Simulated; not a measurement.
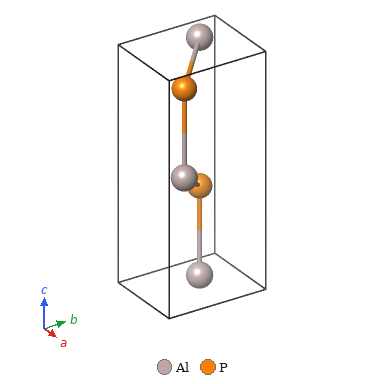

System: interstitial (added P) in AlP. The picture shows the cell.

Starting cell:
```
CELL_PARAMETERS angstrom
3.88760 0.00000 0.00000
-1.94380 3.36680 0.00000
0.00000 0.00000 6.38080
ATOMIC_POSITIONS crystal
Al 0.33333 0.66667 0.00000
Al 0.66667 0.33333 0.50000
P 0.33333 0.66667 0.37500
P 0.66667 0.33333 0.87500
```

Method: charge states of a point defect in a periodic supercell, each relaxed, energies over the elements' standard states with the Fermi level at the host's valence band top, point-charge and potential alignment terms added, no band filling term, levels over that top; plane waves with PAW datasets; energies extrapolated to zero smearing. Level: PBE, allowed.

- host atoms in supercell: 36
- wave cutoff: 420 eV
- k mesh: 2×2×2
- occupations: Gaussian
- smearing width: 0.01 eV
- k shift: (0.5, 0.5, 0.5) (mesh steps)
- start displacement: 0.06 Å
- defect kind: interstitial
- added element: P
- defect place: (0, 0, 0.4286) (fraction of the host cell vector)
- host gap: 1.962 eV
- static dielectric xx yy zz: (10.22, 10.22, 10.99)

What does the calculation give for the formation energy of each charge state against the Fermi level?

The stable charge changes at 0.02 eV (+2/+1) and 0.33 eV (+1/0) above the valence band top. Of the charges run, the lowest is +2 at the valence band top, 0 at mid-gap and 0 at the conduction band bottom, 1.96 eV higher. With the Fermi level at mid-gap the formation energy is 3.0 eV against the elements' standard states.

| charge | formation energy with the Fermi level at the valence band top (eV) |
| --- | --- |
| +3 | 2.86 |
| +2 | 2.66 |
| +1 | 2.68 |
| 0 | 3.01 |

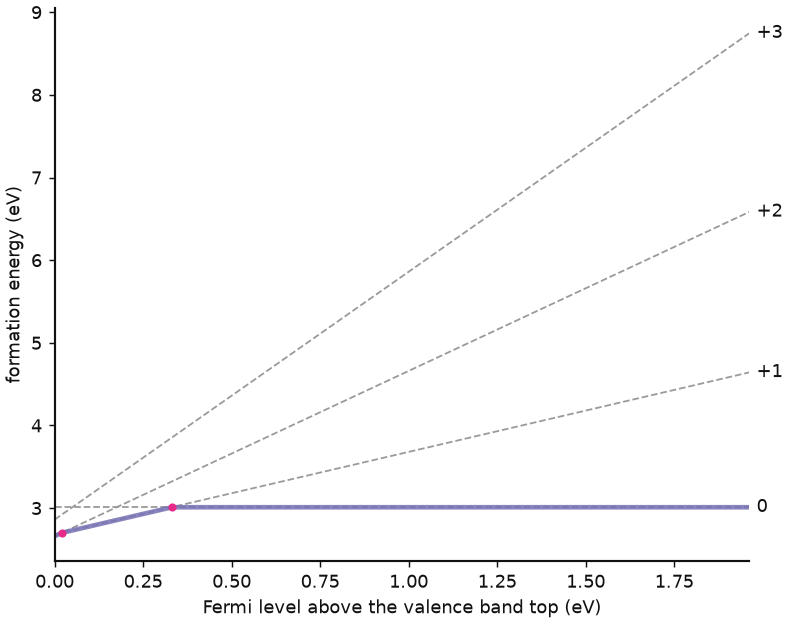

The thick line follows the lowest charge state; the axis spans the host's computed gap.

Keep in mind: a crossing between the sampled k points may be missed; bands overlap; charged cell in a neutralising background; coarse k mesh; fractional moment from partly filled bands; potential alignment in doubt; random start near the defect, other minima possible; small supercell; starting moments lost.

Wall-clock times: PBE single point (36 atoms), 12 s on 4 threads of AMD EPYC 7R43 (Zen 3); PBE relaxation (4 runs, 37 atoms), 81 s to 12 min each on 4 threads of Intel Xeon Platinum 8175M (Skylake/Cascade Lake). Launch command: `dft run input.yaml --threads 4 --pin off --max-ram 10240MiB --backend cpu --events-out ev --progress --plain --runs-dir out`. This isn't a like-for-like benchmark. The machines were shared, and the program was a development build.
